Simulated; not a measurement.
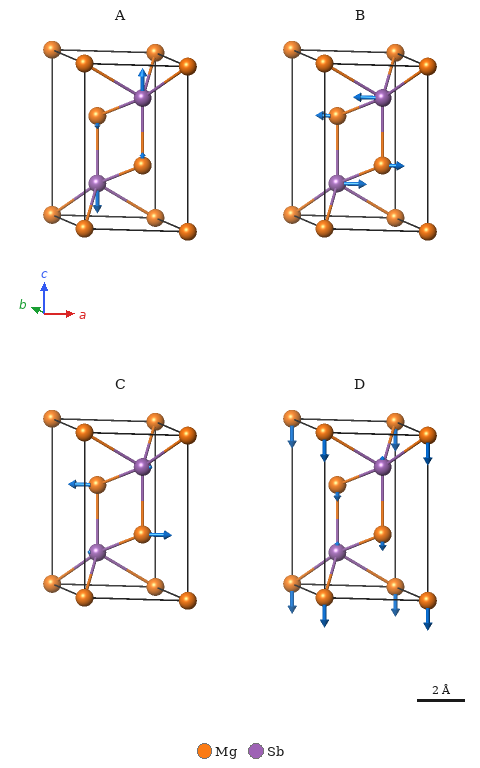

Four optical modes of crystalline Mg$_{3}$Sb$_{2}$ at the zone centre, in no order (one member of each degenerate set). The blue arrows are the displacements of the atoms (eigenvector over the root of the mass), of arbitrary overall length and sign. The picture is a ball-and-stick view of the cell of the calculation, seen slightly off an axis.

Level of theory: DFT PBEsol, scalar-relativistic, plane waves, PAW. (plane-wave cutoff 420 eV; k-point mesh 12 × 12 × 6; occupations gaussian; smearing width 0.01 eV; no spin polarisation)

Frequencies are those without the non-analytic (LO–TO) term.

**Order them from the lowest to the highest frequency (imaginary ones first).**

B (76 cm⁻¹), A (116 cm⁻¹), D (148 cm⁻¹), C (240 cm⁻¹). B, E_g: The Mg (1a) atoms stay at rest; all motion is along a; atoms of one kind move against one another, with no net shift of any sublattice; the kinetic energy is shared as Sb 92 %, Mg 8 %. A, A₁g: The Mg (1a) atoms stay at rest; all motion is along c; atoms of one kind move against one another, with no net shift of any sublattice; the kinetic energy is shared as Sb 99 %, Mg 1 %. D, A₂u: The Mg (1a) and Mg (2d) sublattices move against the Sb sublattice, along c; the kinetic energy is shared as Mg 80 %, Sb 20 %. C, E_g: The Mg (1a) atoms stay at rest; all motion is along a; atoms of one kind move against one another, with no net shift of any sublattice; the kinetic energy is shared as Mg 92 %, Sb 8 %.

Run time: the PBEsol phonon run behind this took 6.9 min of wall time on 2 threads of Arm Neoverse V1, with a peak memory of 3.1 GiB. The command was `dft run input.yaml --threads 2 --pin off --max-ram 7168MiB --backend cpu --events-out ev --progress --plain --runs-dir out`. The host was shared, and the program was a development build.
